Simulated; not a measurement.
Cell and atoms:

```
CELL_PARAMETERS angstrom
4.07825 0.00000 0.00000
0.00000 4.07825 0.00000
0.00000 0.00000 4.09680
ATOMIC_POSITIONS crystal
Ba 0.00000 0.00000 0.00000
Ti 0.50000 0.50000 0.48200
O 0.50000 0.50000 0.01600
O 0.50000 0.00000 0.51500
O 0.00000 0.50000 0.51500
```

Q: Summarise the structure in words.

A: It has the composition BaTiO$_{3}$. It belongs to space group P4mm (No. 99) and has a primitive tetragonal lattice. One cell contains 1 Ba, 1 Ti, 3 O, 5 atoms in all. Ba bonds to twelve O in a cuboctahedral arrangement at 2.85 to 2.93 Å. Ti bonds to six O in a distorted octahedral arrangement at 1.91 to 2.19 Å. Each O has four Ba and two Ti in a distorted octahedral arrangement (2.85 to 2.93 Å to Ba, 1.91 to 2.19 Å to Ti). The bonds build a three-dimensional framework.

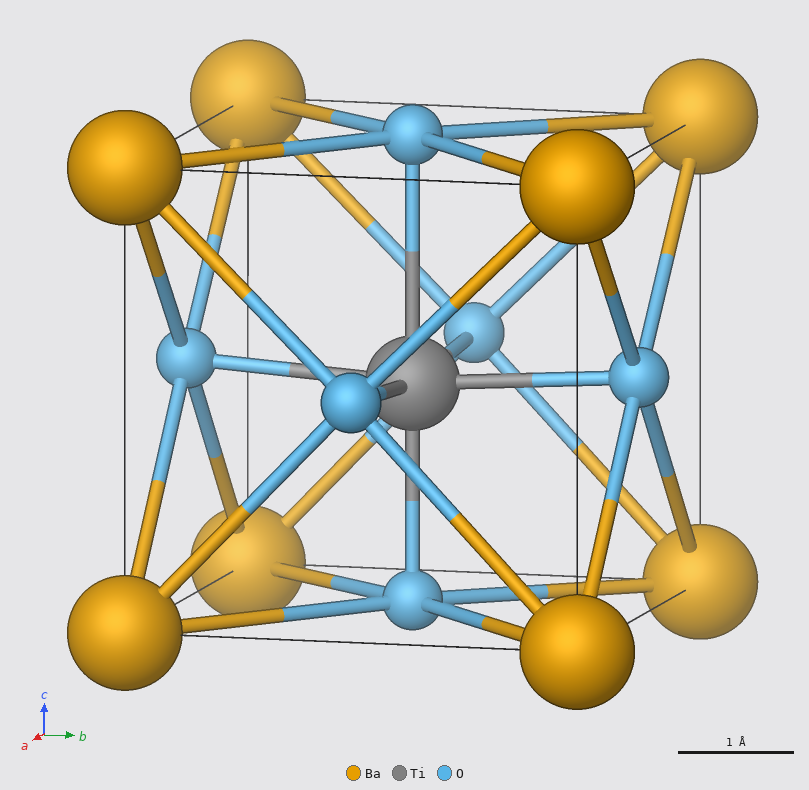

The crystal in a ball-and-stick representation, seen slightly off an axis. Lines trace the edges of the conventional unit cell.

The structure was taken from a structure as deposited in the Crystallography Open Database. The cell was then strained or its atoms displaced on purpose. The program was used for an electronic-structure calculation on it.

At this level of theory the cell isn't at rest (stretched, at -6 GPa and force components up to 0.7 eV/Å), so its distances can differ from those at equilibrium, the more so the softer the solid.

Run time: the run behind this (5 atoms in its input) took 18 s on 2 threads of Intel Xeon 6975P-C (Granite Rapids), with a peak memory of 1 GiB. Command: `dft run input.yaml --threads 2 --pin off --max-ram 6144MiB --backend cpu --events-out ev --progress --plain --runs-dir out`. The host was shared, and the program was a development build.
